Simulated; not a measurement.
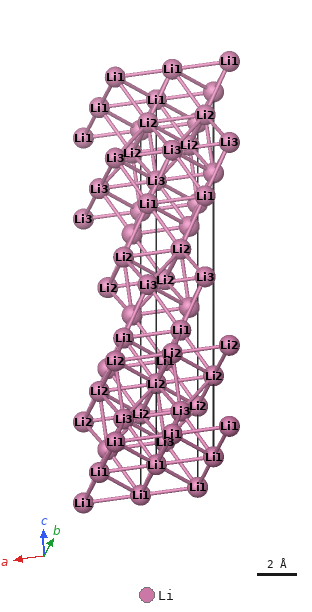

The starting point is a symmetric starting cell of Li. A ball-and-stick model of the conventional cell (3 times the calculation's cell), repeated 2 × 2 × 1 with one cell outlined, seen from a free direction. Lengths and directions refer to the drawn axes.

All numbers below come from DFT PBE, scalar-relativistic, plane waves, PAW. Set-up: plane-wave cutoff 420 eV; k-point mesh 15 × 15 × 15; occupations gaussian; smearing width 0.1 eV; no spin polarisation.

Now this is done to it. The cell is strained by +7.1 % along c and +1.1 % across it (volume +9.4 %) and atoms are displaced by 0.13 Å relative to the cell: Li2 0.13 Å along −c. No relaxation follows. The starting cell wasn't computed here and needn't be at equilibrium, so the pressure needn't be due to the change alone.

Input
```yaml
crystal:
  lattice:
    - [1.5671048096, 0.9047683837, 8.124868693]
    - [-1.5671048096, 0.9047683837, 8.124868693]
    - [0.0, -1.8095367674, 8.124868693]
  atoms:
    - { symbol: Li, position: [0.0, 0.0, 0.0] }
    - { symbol: Li, position: [0.2166200296, 0.2166200296, 0.2166200296] }
    - { symbol: Li, position: [0.7833799704, 0.7833799704, 0.7833799704] }
basis:
  ecutwfc: 420
kpoints:
  mp_grid: { grid: [15, 15, 15] }
hamiltonian:
  xc: pbe
scf:
  occupations: { method: gaussian, width: 0.1 }
output:
  forces: true
  stress: true
  eigenvalues: true
```

Launched with:
```bash
dft run input.yaml --threads 1 --pin off --max-ram 1331MiB --backend cpu --events-out ev --progress --plain --runs-dir out
```

> What does the calculation give for the changed structure?

Near-neighbour distances before and after: Li–Li 3.100 → 3.034 to 3.372 Å. The space group stays R-3m (No. 166). The pressure is −1.3 GPa (not all of it need come from the change, since the unchanged cell can be under pressure at this level too). The principal stresses (compression positive) are −1.9 GPa along c and −1.0 GPa across it. The largest forces, 0.21 eV/Å, act on Li2 and Li3; on Li2 it points along +c. The forces point straight back along the displacements (cosine −1.00).

The changed structure in the same view:

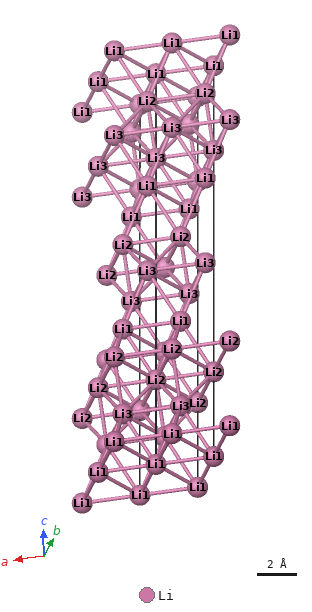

Timing: the PBE single point behind this (3 atoms in its input) took 19 s of wall time on one thread (processor not recorded). The program was a development build.
